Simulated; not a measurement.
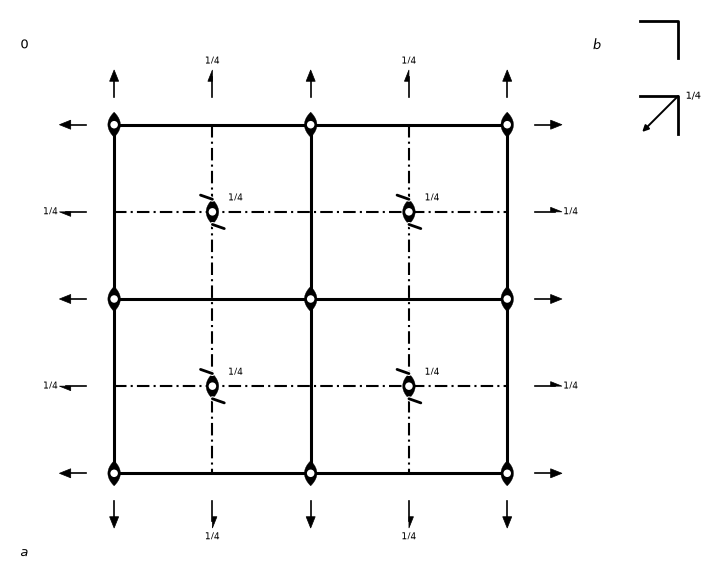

Symmetry elements of a space group, projected down c, computed from the operations of a computed or model structure of composition K2Au3.

Symbols follow the International Tables: origin at the upper left, the third axis towards the viewer; heavy, dashed, dotted, dash-dotted and dash-dot-dot lines are mirror, in-plane glide, out-of-plane glide, diagonal (n; with arrows d) and double (e) glide planes seen edge on; arrows at the rim are 2 (full head) and 2₁ (half head) axes in the plane; the corner sign is a plane parallel to the page; fractions are heights. Handed screw axes carry their printed symbol instead of tails.

Which space group is it?

Answer. No. 71, Immm; body-centred orthorhombic, point group mmm, 16 general positions a cell.

List the elements shown.

Answer. 2₁ axes along c at (1/4, 1/4), (1/4, 3/4), (3/4, 1/4), (3/4, 3/4); 2 axes along c at (0, 0), (0, 1/2), (1/2, 0), (1/2, 1/2); inversion centres at (0, 0), (0, 1/2), (1/4, 1/4; c height 1/4), (1/4, 3/4; c height 1/4), (1/2, 0), (1/2, 1/2), (3/4, 1/4; c height 1/4), (3/4, 3/4; c height 1/4); mirror planes normal to a, at x = 0, 1/2; n glide planes normal to a, at x = 1/4, 3/4; mirror planes normal to b, at y = 0, 1/2; n glide planes normal to b, at y = 1/4, 3/4; a mirror plane normal to c at height 0; an n glide plane normal to c at height 1/4; 2 axes along a at height 0; 2 axes along b at height 0; 2₁ axes along a at height 1/4; 2₁ axes along b at height 1/4. Heights repeat every half period; positions are (a, b) fractions, modulo 1.

The PBE fixed-volume relaxation behind this (5 atoms in its input) took 4.3 min of wall time on one thread of Arm Neoverse V1. Command: `dft run input.yaml --threads 1 --pin off --max-ram 2560MiB --backend cpu --events-out ev --progress --plain --runs-dir out`. The host was shared, and the program was a development build.
